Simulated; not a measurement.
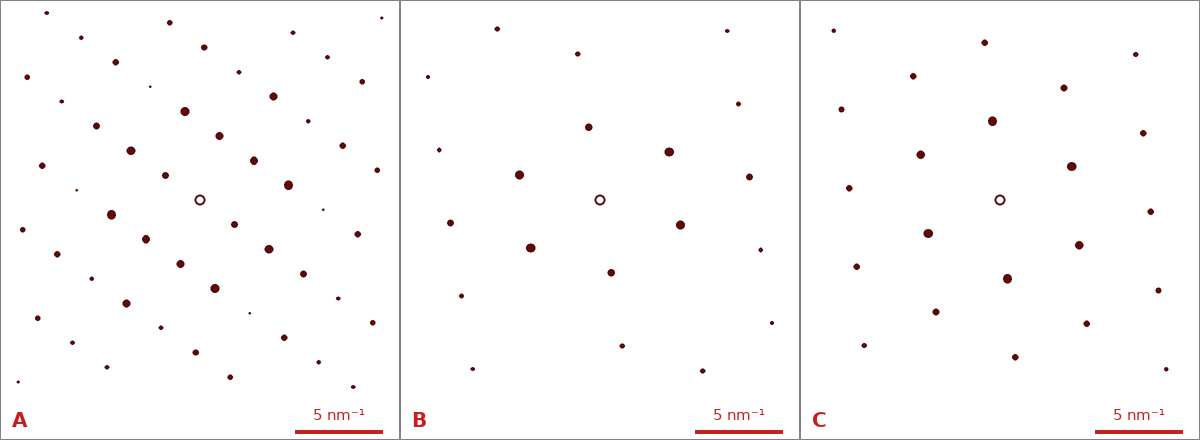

Kinematic electron diffraction patterns (200 kV, B = 0.5 Å², same scale, each along a low-index zone) of three structures of composition Ru, each relaxed at zero pressure with the program, DFT PBE, scalar-relativistic, plane waves, PAW.

The structures (standard cells):
1. Fm-3m (No. 225), a = 3.810 Å, 4 atoms; generated start, possibly hypothetical
2. I4/mmm (No. 139), a = 2.742 Å, c = 8.201 Å, 4 atoms; generated start, possibly hypothetical
3. P6_3/mmc (No. 194), a = 2.720 Å, c = 4.297 Å (hexagonal axes), 2 atoms; started from a database entry (measured or computed)

Q: Which pattern belongs to which structure, and along which zone?

A: A is structure 2 along [100] or an equivalent direction: centred rectangular net of 0 0 2 at d = 4.10 Å and 0 1 1 at d = 2.60 Å, 71.5° apart. B is structure 3 along [101] or an equivalent direction: centred rectangular net of 0 1 0 at d = 2.36 Å and 1 0 -1 at d = 2.07 Å, 64.0° apart (some points of this net are extinct or too weak to see). C is structure 1 along [110] or an equivalent direction: centred rectangular net of -1 1 -1 at d = 2.20 Å and -1 1 1 at d = 2.20 Å, 70.5° apart.

Q: Which structure lies lowest at this level of theory, and by how much?

A: Structure 3 (P6_3/mmc, 13.77 Å³ an atom) is the lowest of these; structure 1 (Fm-3m, 13.83 Å³ an atom) lies about 110 meV an atom higher; structure 2 (I4/mmm, 15.42 Å³ an atom) lies about 420 meV an atom higher. These are static energies at 0 K; other structures, not shown, may lie lower still.

Cost: 3 timed runs behind this (PBE cell relaxation) took 5.1 to 76 s of wall time each, on one thread (processor not recorded). The program was a development build.
